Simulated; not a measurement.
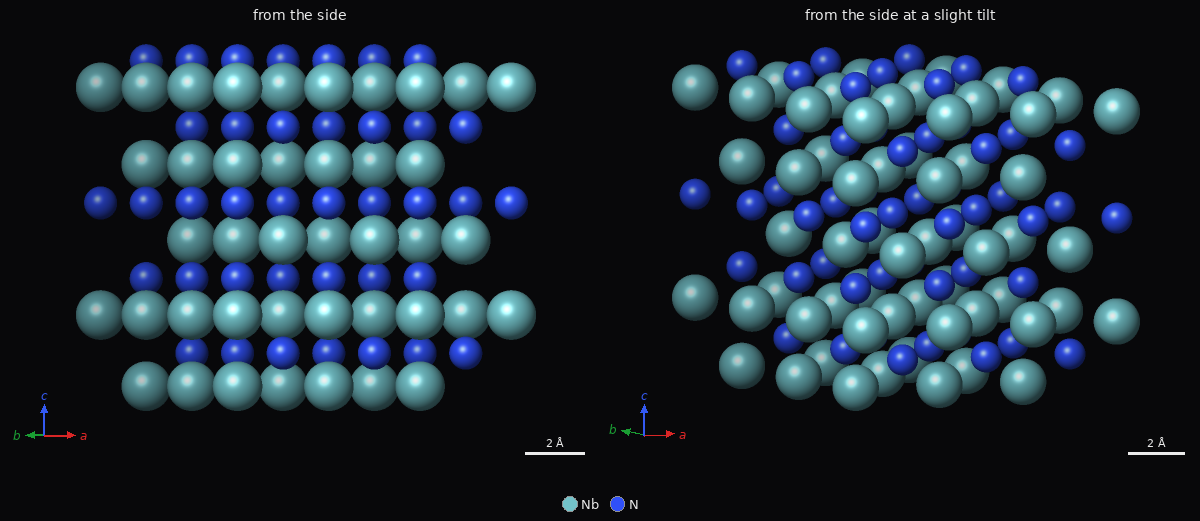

A spheres-only picture of a periodic slab, seen from the side and from the side at a slight tilt. The surface normal points up in side views; the vacuum is left out. 3×3 cells are drawn in the plane, with atoms at the edges repeated.

The cell holds 5 Nb, 5 N. The slab was cut from bulk NbN (Fm-3m).

Which species face the vacuum on either side?

Answer. The top face ends in N, the bottom face in Nb. The faces differ, so the slab can carry a dipole.

What height do the atoms span?

Answer. About 11 Å from the lowest to the highest atom.

State the number of planes and their content from above.

Answer. Ten planes: N / Nb / N / Nb / N / Nb / N / Nb / N / Nb.

What facet is shown?

Answer. (1 1 1).

Method used: DFT PBEsol, scalar-relativistic, plane waves, PAW. It ran with a 420 eV plane-wave basis, 12×12×1 k-mesh, Gaussian smearing of 0.1 eV, no spin polarisation.

What is the work function on either side?

Answer. 5.72 eV at the top and 4.82 eV at the bottom.

Provenance: a structure as deposited in the Crystallography Open Database, from which, or from its relaxed cell, a slab was cut. The atoms were relaxed in a fixed cell with DFT PBEsol, scalar-relativistic, plane waves, PAW.

Timing: the PBEsol relaxation behind this (10 atoms in its input) took 6.9 min on one thread of AMD EPYC 7571, with a peak memory of 0.57 GiB. Launch command: `dft run input.yaml --threads 1 --pin off --max-ram 2560MiB --backend cpu --events-out ev --progress --plain --runs-dir out`. The host was shared with other jobs. The program was a development build.
